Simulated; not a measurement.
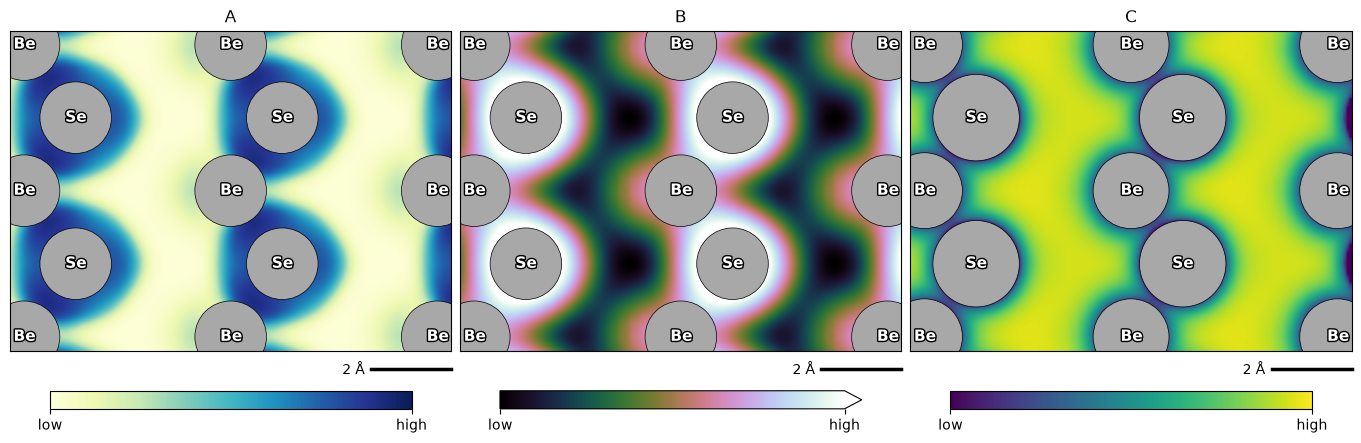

BeSe: 3 fields on the (101) plane of the conventional cell, with unlabelled colour scales. Grey discs cover the atomic cores.

Space group F-43m; a cell that goes back to a database of computed crystals (as listed there, or changed since), not necessarily the ambient phase.

Method: DFT r2SCAN, scalar-relativistic, plane waves, PAW.

Match the panels to the quantities (electron localisation function, electrostatic potential energy of an electron and valence pseudo-density).

Panel A: electron localisation function. Panel B: valence pseudo-density. Panel C: electrostatic potential energy of an electron (low next to the atoms, rising into the space between them). From the grid: Be–Se (2.24 Å): the density is about 0.6 e/Å³ at the midpoint; the ELF peaks at about 0.90 between the atoms, as expected for a polar covalent bond.

Time and hardware: the r2SCAN cell relaxation behind this (2 atoms in its input) took 19 s of wall time on one thread (processor not recorded). The program was a development build.
